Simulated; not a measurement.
Consider Ti₂₄O₅ (slab).

```cif
data_structure
_symmetry_space_group_name_H-M 'P 1'
_symmetry_Int_Tables_number 1
_cell_length_a 6.9798
_cell_length_b 6.9798
_cell_length_c 24.0069
_cell_angle_alpha 90.000
_cell_angle_beta 90.000
_cell_angle_gamma 78.786
_cell_volume 1147.22
loop_
_atom_site_label
_atom_site_type_symbol
_atom_site_fract_x
_atom_site_fract_y
_atom_site_fract_z
_atom_site_occupancy
O1 O 0.37514 0.37514 0.32445 1
Ti1 Ti 0.20944 0.20944 0.35006 1
Ti2 Ti 0.54445 0.87746 0.35719 1
Ti3 Ti 0.87746 0.54445 0.35719 1
Ti4 Ti 0.28233 0.61519 0.36574 1
Ti5 Ti 0.61519 0.28233 0.36574 1
Ti6 Ti 0.94359 0.94359 0.36939 1
O2 O 0.77202 0.77202 0.40871 1
Ti7 Ti 0.59369 0.59369 0.44343 1
Ti8 Ti 0.93761 0.26532 0.44224 1
Ti9 Ti 0.26532 0.93761 0.44224 1
Ti10 Ti 0.67279 0.00707 0.46074 1
Ti11 Ti 0.00707 0.67279 0.46074 1
Ti12 Ti 0.33572 0.33572 0.46372 1
O3 O 0.16281 0.16281 0.50000 1
Ti13 Ti 0.98990 0.98990 0.53628 1
Ti14 Ti 0.31854 0.65283 0.53926 1
Ti15 Ti 0.65283 0.31854 0.53926 1
Ti16 Ti 0.06030 0.38801 0.55776 1
Ti17 Ti 0.38801 0.06030 0.55776 1
Ti18 Ti 0.73193 0.73193 0.55657 1
O4 O 0.55359 0.55359 0.59129 1
Ti19 Ti 0.38202 0.38202 0.63061 1
Ti20 Ti 0.71043 0.04328 0.63426 1
Ti21 Ti 0.04328 0.71043 0.63426 1
Ti22 Ti 0.44816 0.78117 0.64281 1
Ti23 Ti 0.78117 0.44816 0.64281 1
Ti24 Ti 0.11617 0.11617 0.64994 1
O5 O 0.95048 0.95048 0.67555 1
```

Computed without spin polarisation.

The calculation used DFT PBE, scalar-relativistic, plane waves, PAW.

**What will maps of the valence pseudo-density and electron localisation function show?**

Ti–Ti (2.84 Å): the density is about 0.22 e/Å³ at the midpoint; the ELF is about 0.25 at the midpoint: no localised pair shows between them.

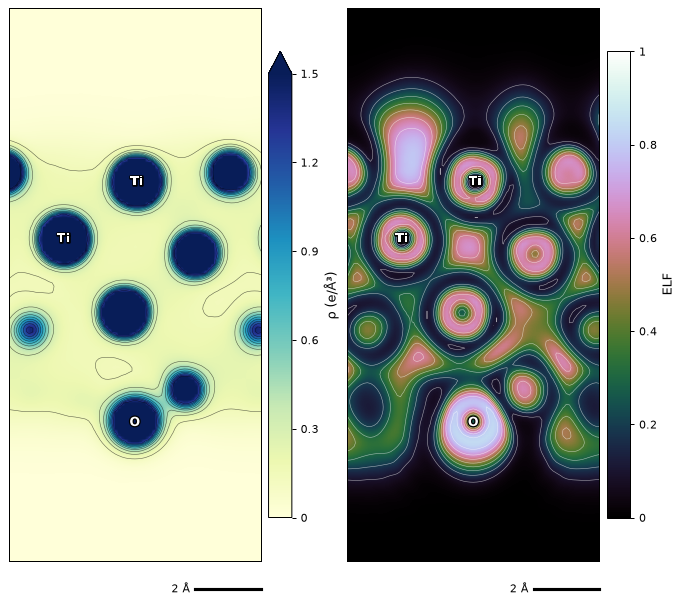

Computed valence pseudo-density and electron localisation function on the (010) plane of the calculation cell, a cut from vacuum to vacuum, in this order. Atoms just off the plane (Ti, 0.3 Å away) can leave unmarked features too.

The density is the valence pseudo-density of a PAW calculation; it isn't the true density close to the nuclei.

The PBE relaxation behind this (29 atoms in its input) took 6.1 min of wall time on 4 threads of Intel Xeon 6975P-C (Granite Rapids), with a peak memory of 4.5 GiB. The command was `dft run input.yaml --threads 4 --pin off --max-ram 10240MiB --backend cpu --events-out ev --progress --plain --runs-dir out`. The host was shared, and the program was a development build.
